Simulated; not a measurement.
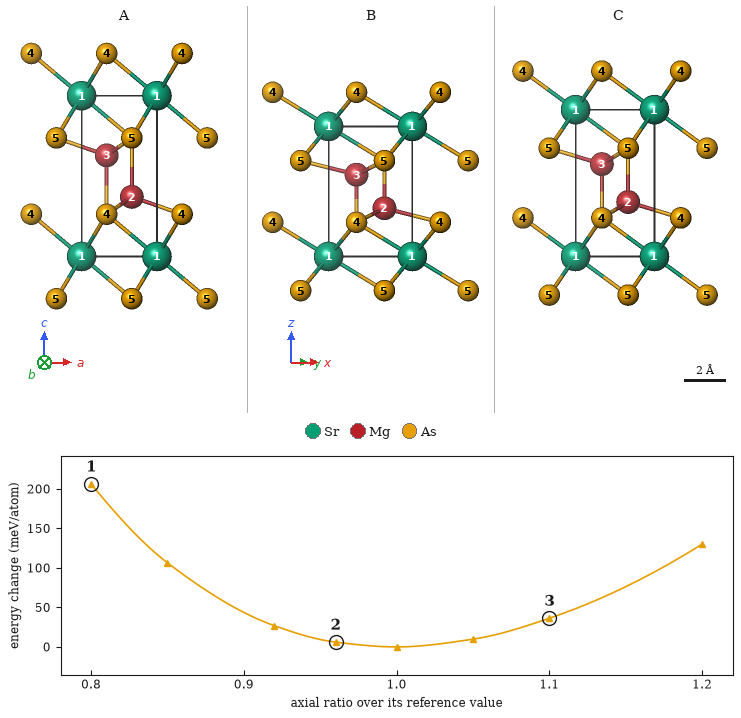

A scan of solid SrMg$_{2}$As$_{2}$ (P-3m1): the ratio of the cell's length along z to its lengths across, counted as 1 for the reference, is changed at fixed volume (a c/a path), with the atoms kept at their fractional coordinates. x, y and z are the Cartesian axes of the input. The frames are shuffled; the numbered points of the plot belong to them. Style: ball-and-stick. Shown: the cell of the calculation, along the b axis.

The calculation used an electronic-structure code, DFT LDA, scalar-relativistic, plane waves, PAW. Set-up: plane-wave cutoff 420 eV; k-point mesh 9 × 9 × 4; occupations gaussian; smearing width 0.05 eV; no spin polarisation. Energies (free energies at the smearing named) are counted from the cell as listed in its source, which wasn't relaxed.

Which frame belongs to which numbered point?

Point 1 is frame B (the relative ratio 0.80, 206.3 meV/atom); 2 is frame C (the relative ratio 0.96, 6.1 meV/atom); 3 is frame A (the relative ratio 1.10, 36.3 meV/atom). Of the computed points the lowest is at the relative ratio 1.00, 0.0 meV/atom. The end points stand at 206.3 meV/atom (0.80) and 130.2 meV/atom (1.20). The unrelaxed reference is under a pressure of −2.6 GPa. The distortion keeps the space group P-3m1. At the relative ratio 0.80 the cell of the drawing goes a 4.417 → 4.758 Å, b 4.417 → 4.758 Å, c 7.415 → 6.390 Å.

Run times: 8 of the runs behind this (LDA single point; inputs of 5 atoms) took 19 to 20 s of wall time each (median 20 s), on one thread (processor not recorded). The program was a development build.
